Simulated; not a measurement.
Convergence test: the k-point mesh is varied and all else is held.
- system: CaSe (Fm-3m, 2 atoms in the cell)
- method: unnamed code, DFT, PBE, all-electron LAPW, scalar-relativistic; cutoff 202.74 eV, Fermi–Dirac smearing of 0.02 eV
ΔE is the free energy less its value at the densest setting, 10×10×10.
Dashed lines or grey bands mark the tolerance: 1 meV/atom and 0.1 GPa.
Values: 2×2×2, 4×4×4, 5×5×5 and 10×10×10.

> How do the results converge (to 1 meV/atom and 0.1 GPa)?

The free energy at the last setting but one, 5×5×5, is still more than 1 meV/atom from the densest setting's value, so the scan doesn't show it converged. It is off by 350 meV/atom at 2×2×2, 8.1 meV/atom at 4×4×4 and 1.8 meV/atom at 5×5×5 (always above it). The pressure is within 0.1 GPa of the densest setting's value from 5×5×5 on. It is off by 3.3 GPa at 2×2×2 and 0.12 GPa at 4×4×4 (always above it).

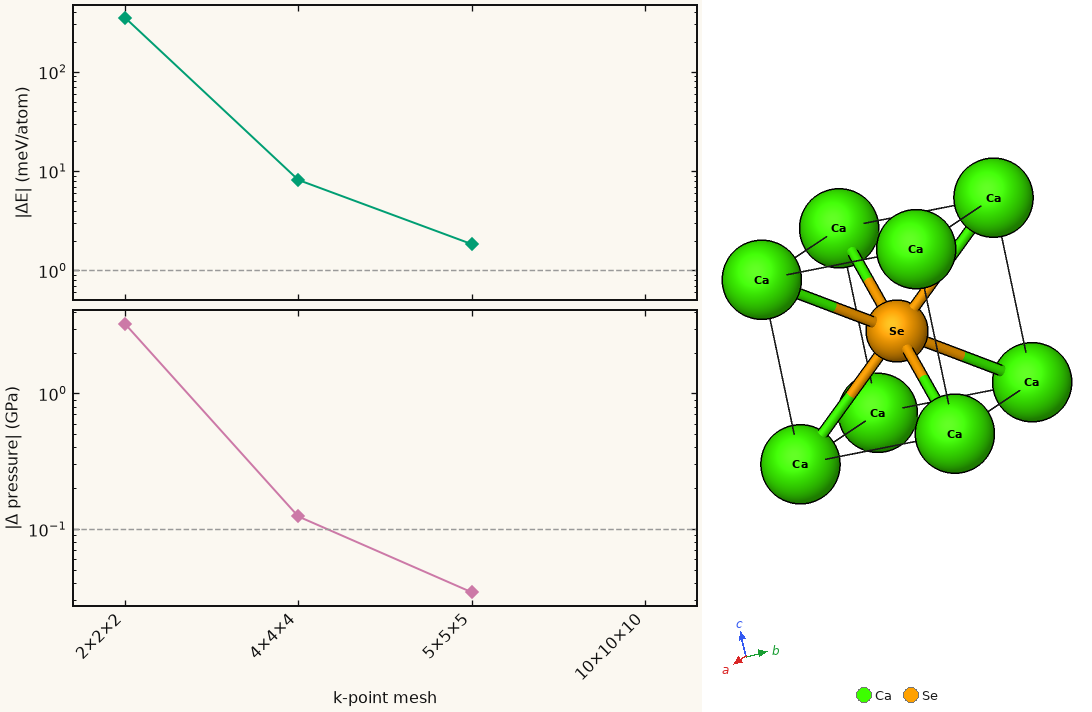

Beside the plot: the structure.

Run times: 4 timed runs behind this (inputs of 2 atoms) needed 2.2 to 11 s of wall time each, on one thread of Arm Neoverse V1. Launch command: `dft run input.yaml --threads 1 --pin off --max-ram 2048MiB --backend cpu --events-out ev --progress --plain --runs-dir out`. The hosts were shared, and the program was a development build.
